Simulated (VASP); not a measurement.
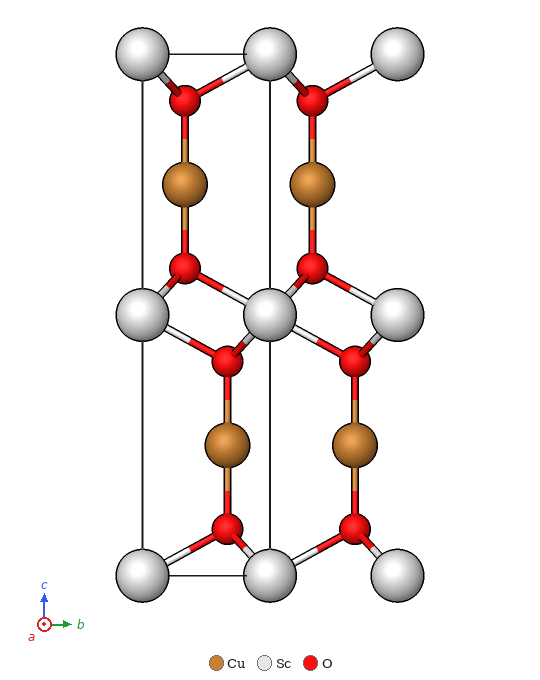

Projection along an edge of the hexagonal mesh, stacking direction c upwards. Every atom sits on one of the three columns of the mesh; call them A, B, C in the order in which they first turn up. The sequence starts with the first layer at or above the cell's origin.

The compound is ScCuO₂ (space group P6_3/mmc, No. 194), taken as an entry of the Crystallography Open Database, as set up for an electronic-structure calculation.

Read off the stacking sequence over one period.

Sc(A) – O(B) – Cu(B) – O(B) – Sc(A) – O(C) – Cu(C) – O(C) (eight layers in 11.39 Å).

How are the O layers alone stacked?

O layers alone: BBCC, a sequence in which some neighbouring layers lie directly above each other.

Which positions between or in the O layers do the other atoms fill?

Cu: two linear sites; Sc: two octahedral sites, counted in one hexagonal cell.

The PBE single point behind this (8 atoms in its input) took 2.4 min of wall time on one MPI rank of Intel Xeon Platinum 8488C (Sapphire Rapids). The command was `mpirun -np 1 vasp_std > vasp.out`. The host was shared with other jobs, which can slow a run.
